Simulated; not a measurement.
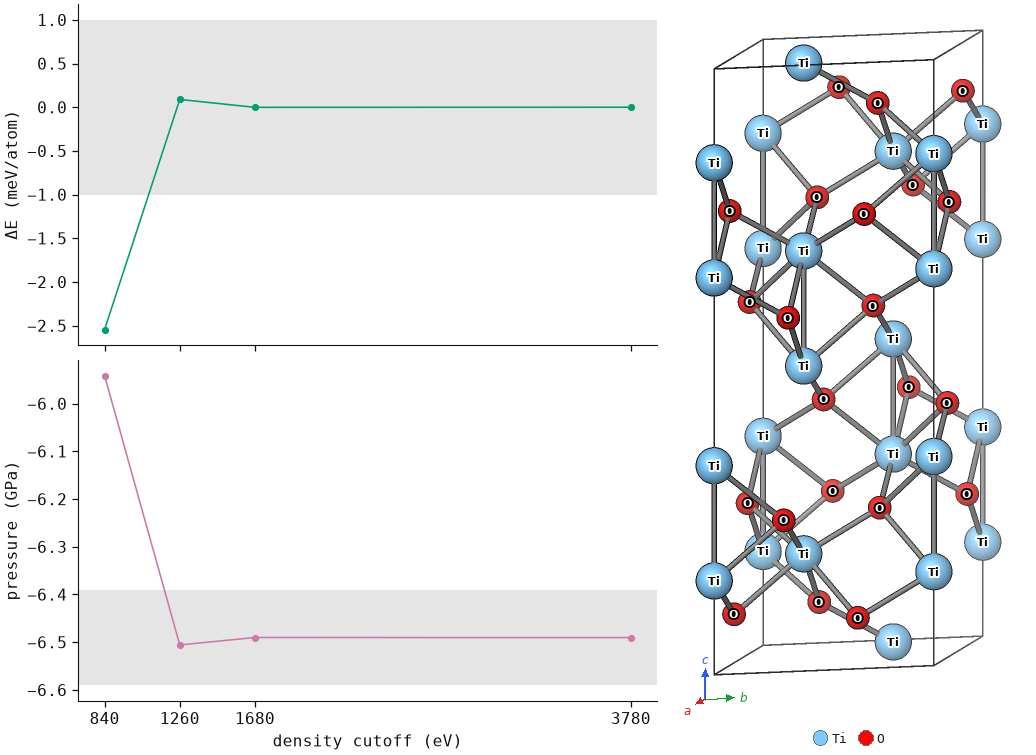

Beside the plot: the structure in its conventional cell.

Scan of the density cutoff.
- system: Ti₂O₃ (R-3c, 10 atoms in the cell)
- method: DFT PBEsol, scalar-relativistic, plane waves, PAW; cutoff 420 eV, 12×12×12 k-mesh, Gaussian smearing of 0.1 eV
ΔE is the free energy less its value at the largest setting, 3780 eV.
Dashed lines or grey bands mark the tolerance: 1 meV/atom and 0.1 GPa.
The atoms sit off their equilibrium sites.

From which setting is the free energy converged to 1 meV/atom?

The free energy is within 1 meV/atom of the largest setting's value from 1260 eV on. It is off by −2.5 meV/atom at 840 eV.

And the pressure, to 0.1 GPa?

The pressure is within 0.1 GPa of the largest setting's value from 1260 eV on. It is −5.94 GPa at 840 eV and −6.49 GPa at 3780 eV.

Timing: 4 timed runs behind this (PBEsol single point; inputs of 10 atoms) took 55 to 96 s of wall time each, on 2 threads of Intel Xeon at 2.5 GHz (Skylake/Cascade Lake). The hosts were shared with other jobs. The program was a development build.
